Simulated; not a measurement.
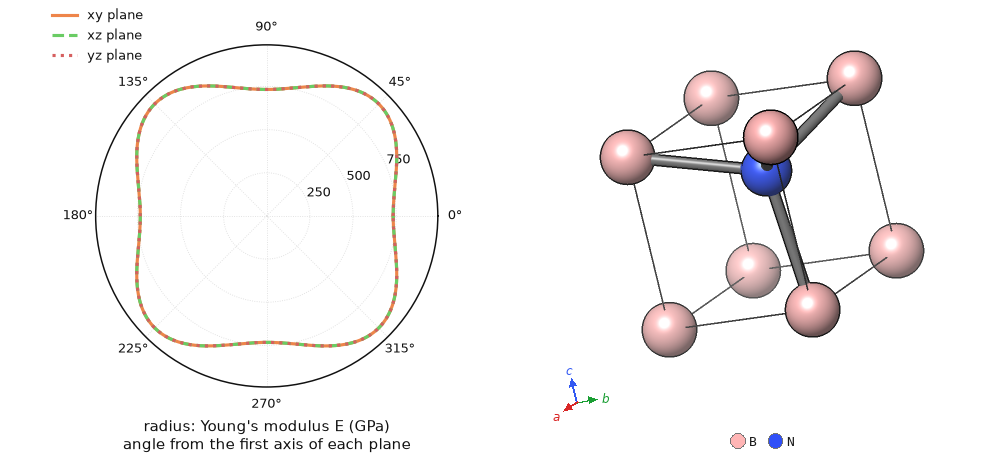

The plot gives the computed Young's modulus as a function of direction in the xy, xz and yz planes for BN, space group F-43m (No. 216). The cell is drawn beside the plot.

Starting cell:
```yaml
crystal:
  lattice:
    - [0.00000, 1.79823, 1.79823]
    - [1.79823, 0.00000, 1.79823]
    - [1.79823, 1.79823, 0.00000]
  atoms:
    - { symbol: B, position: [0.00000, 0.00000, 0.00000] }
    - { symbol: N, position: [0.75000, 0.75000, 0.75000] }
```

Computed with an electronic-structure code: elastic stress-strain coefficients at zero temperature from small strains of the given cell, Voigt order xx yy zz yz xz xy, Cartesian axes of the cell vectors; plane waves with PAW datasets, Γ-centred k mesh. Level: PBEsol, no spin polarisation.

wave cutoff 420 eV; k mesh 12×12×12; occupations fixed; ions relaxed; strain amplitude 0.002.

Q: Between which limits does E lie over all directions?

A: Over all directions E runs from 733 to 1002 GPa, a ratio of 1.37.

Q: What is E along the Cartesian axes and along their diagonal?

A: E is 733 GPa along x, y and z alike, and 1002 GPa along the body diagonal x + y + z.

The PBEsol elastic-constant run behind this (2 atoms in its input) needed 23 s of wall time on one thread of Intel Xeon 6975P-C (Granite Rapids), with a peak memory of 0.35 GiB. Launch command: `dft run input.yaml --threads 1 --pin off --max-ram 3072MiB --backend cpu --events-out ev --progress --plain --runs-dir out`. The host was shared with other jobs. The program was a development build.
